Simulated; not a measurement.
Input

```
crystal:
  lattice:
    - [-1.9898692446, 1.9898692446, 4.0093556523]
    - [1.9898692446, -1.9898692446, 4.0093556523]
    - [1.9898692446, 1.9898692446, -4.0093556523]
  atoms:
    - { symbol: Ti, position: [0.0, 0.0, 0.0] }
    - { symbol: Al, position: [0.5, 0.5, 0.0] }
    - { symbol: Al, position: [0.75, 0.2347860607, 0.4847860607] }
    - { symbol: Al, position: [0.25, 0.7652139393, 0.5152139393] }
basis:
  ecutwfc: 520.0
kpoints:
  mp_grid: { grid: [14, 14, 14] }
hamiltonian:
  xc: pbe
  pseudopotentials: { kind: paw, paw: { folder: soft_1 } }
scf:
  occupations: { method: gaussian, width: 0.15 }
output:
  forces: true
  stress: true
  eigenvalues: true
  write_density: true
  write_potential: true
  elf: true
  volumetric_format: npy
```

Launched as:

```sh
dft run input.yaml --threads 2 --pin off --max-ram 4096MiB --backend cpu --events-out ev --progress --plain --runs-dir out
```

Below, planes, directions and counts refer to the conventional cell (a = 8.95 Å, b = 3.98 Å, c = 3.98 Å, α = 90.00°, β = 116.40°, γ = 90.00°).

Space group C2/m; a point of a scan over the structure, not its minimum; a structure from a database of computed crystals, not necessarily the ambient phase; changed on purpose from its base cell (mode 9 frozen in at -0.059 Å, strain +e along z and -e/2 along x and y -0.0700); not relaxed (largest force 0.5 eV/Å); computed without spin polarisation; PAW files of the earlier set (soft_1).

The calculation used DFT PBE, scalar-relativistic, plane waves, PAW.

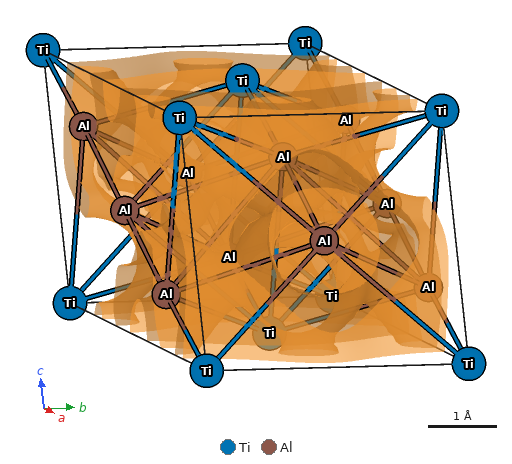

TiAl₃. Isosurface of the electron localisation function at 0.55 (orange), seen slightly off an axis. Core shells and regions of very low density are left out. Sticks mark near contacts.

In a PAW calculation such maps are meaningful between the atoms, not at the nuclei.

**Where are the electrons localised?**

At this value the surface marks out one network that runs through the whole crystal, counted in one cell of 8 atoms. Any copies at cell faces, edges or corners count once.

Values along some short contacts:
Al–Al (2.73 Å): the ELF peaks at about 0.70 between the atoms. Ti–Al (2.78 Å): the ELF is about 0.40 at the midpoint.

**Metal or insulator at this level of theory?**

It is metallic or semimetallic at this level of theory: no gap opens.

Timing: the PBE single point behind this (4 atoms in its input) took 77 s of wall time on 2 threads of Arm Neoverse N1, with a peak memory of 0.99 GiB. The host was shared, and the program was a development build.
